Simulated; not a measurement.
# YBrO (slab): what the fields show

```yaml
crystal:
  lattice:
    - [3.81802, 0.00000, 0.00000]
    - [-1.90901, 3.30650, 0.00000]
    - [0.00000, 0.00000, 30.91344]
  atoms:
    - { symbol: Br, position: [0.66667, 0.33333, 0.14557] }
    - { symbol: Y, position: [0.00000, 0.00000, 0.20806] }
    - { symbol: O, position: [0.33333, 0.66667, 0.22641] }
    - { symbol: O, position: [0.00000, 0.00000, 0.28168] }
    - { symbol: Y, position: [0.33333, 0.66667, 0.30003] }
    - { symbol: Br, position: [0.66667, 0.33333, 0.36252] }
    - { symbol: Br, position: [0.16667, 0.66667, 0.47994] }
    - { symbol: Y, position: [0.50000, 0.33333, 0.54243] }
    - { symbol: O, position: [0.83333, 0.00000, 0.56078] }
    - { symbol: O, position: [0.50000, 0.33333, 0.61606] }
    - { symbol: Y, position: [0.83333, 0.00000, 0.63441] }
    - { symbol: Br, position: [0.16667, 0.66667, 0.69690] }
```

These are results of DFT PBE+D3(BJ), scalar-relativistic, plane waves, PAW, not measurements.

In a PAW calculation such maps are meaningful between the atoms, not at the nuclei.

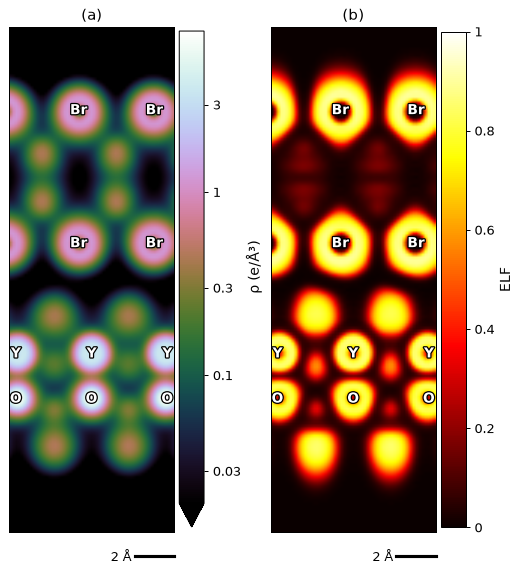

Figure 1. (a) valence electron density; (b) ELF on the (010) plane of the calculation cell, a cut from vacuum to vacuum.

**Read the bonding off the picture.**

Atoms in the plane: O, Y and Br.
Y–O (2.28 Å): ρ is about 0.44 e/Å³ halfway; the ELF peaks at about 0.85 in the valence shell of O, 0.6 Å from its nucleus, and drops to about 0.15 between the two atoms (a closed-shell, largely ionic contact).
The density dies away to nearly zero in the vacuum.
The features right at Y lie inside the PAW spheres, where the map follows smoothed inner orbitals and isn't to be read closely.

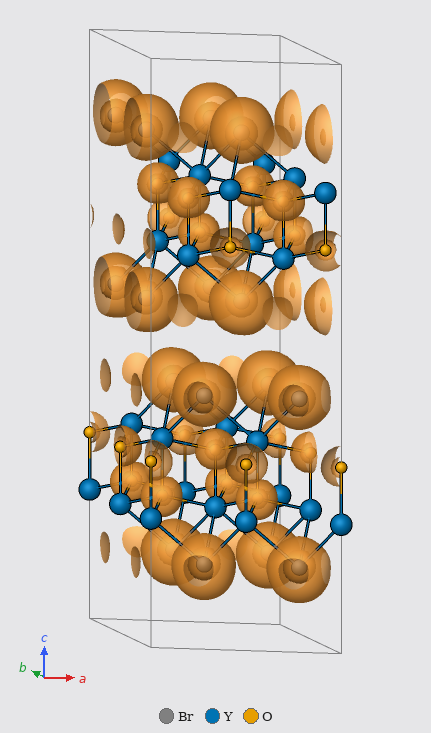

Figure 2. Isosurface of the ELF at 0.75 (orange), seen slightly off an axis. Core shells and regions of very low density are left out. Sticks mark near contacts.

**Identify the bonds, lone pairs and shells in this picture.**

The surface consists of four regions wrapped around Br (the valence shell of each) and four regions wrapped around O (the valence shell of each), counted in one cell of 12 atoms. Counts are for one cell; the picture repeats the cell along the surface.


 Y–Br (2.93 Å): the ELF is about 0.30 at the midpoint and 0.10 at its lowest between the atoms: an ionic contact with no shared pair.

**Metal or insulator at this level of theory?**

It is gapped, with a Kohn–Sham gap of 3.6 eV on the k-point mesh (the band edges may lie off the mesh, which would make the gap smaller).

Time and hardware: the PBE+D3(BJ) single point behind this (12 atoms in its input) needed 96 s (wall time) on one thread of Intel Xeon Platinum 8488C (Sapphire Rapids). The command was `dft run input.yaml --threads 1 --pin off --max-ram 3072MiB --backend cpu --events-out ev --progress --plain --runs-dir out`. The host was shared, so the time is rough. The program was a development build.
